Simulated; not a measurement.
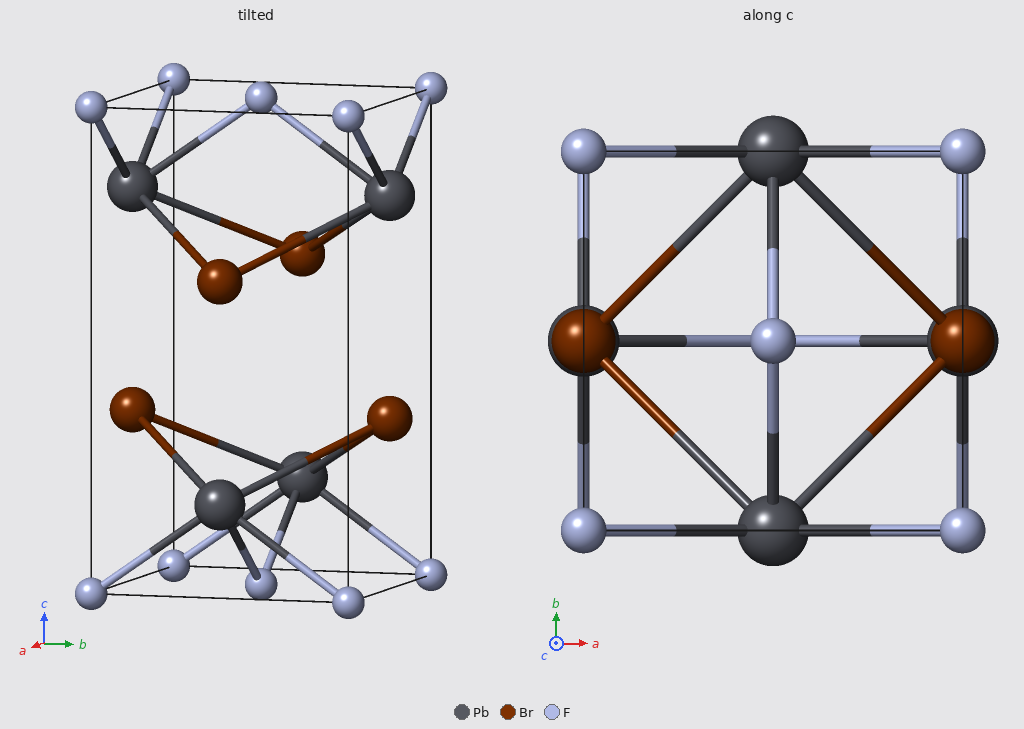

Shown here is a ball-and-stick view of the crystal, taken slightly off an axis and along the c axis. The lines enclose the conventional unit cell; boundary atoms appear with their images.

PbBrF, PbFCl type, space group P4/nmm (No. 129), a = 4.170 Å, b = 4.170 Å, c = 7.555 Å, α = 90.00°, β = 90.00°, γ = 90.00°. The structure was taken from a structure based on an entry of the Crystallography Open Database. Earlier steps of the study, as a rule a relaxation of our own, may have changed the cell and positions, so they can lie some per cent off the listed ones. A calculation with the program used it as input.

This one geometry was computed with an electronic-structure code (DFT, plane waves, PAW) at three levels of theory: HSE06, PBE and r2SCAN.

Q: Which level gives the highest pressure at this volume, and what does that say about its equilibrium volume?

A: Highest: PBE (3.1 GPa), which points to the largest equilibrium volume. Lowest, with the smallest volume: r2SCAN (1.2 GPa). Levels within 0.5 GPa of each other can't be told apart.

Q: How does the band gap change with the level of theory?

A: PBE: a gap of 2.54 eV, direct; r2SCAN: a gap of 2.97 eV, direct; HSE06: a gap of 3.50 eV, direct.

Q: Collect the results in a table.

A:
| level | cutoff (eV) | k-mesh of the run's cell | gap (eV) | pressure (GPa) |
| --- | --- | --- | --- | --- |
| HSE06 | 420 | 4×4×2 | 3.50 | 1.7 |
| PBE | 420 | 6×6×4 | 2.54 | 3.1 |
| r2SCAN | 500 | 6×6×4 | 2.97 | 1.2 |

Gaps are taken on the k-mesh, the band path or extra points of each run.

Wall-clock times with 6 atoms in the input: PBE single point, 2.2 s; r2SCAN single point, 5.2 s; HSE06 single point, 41 s. They ran on 4 threads of Arm Neoverse V2. Launch command: `dft run input.yaml --threads 4 --pin off --max-ram 4608MiB --backend cpu --events-out ev --progress --plain --runs-dir out`. This isn't a like-for-like benchmark. The hosts were shared, and the program was a development build.
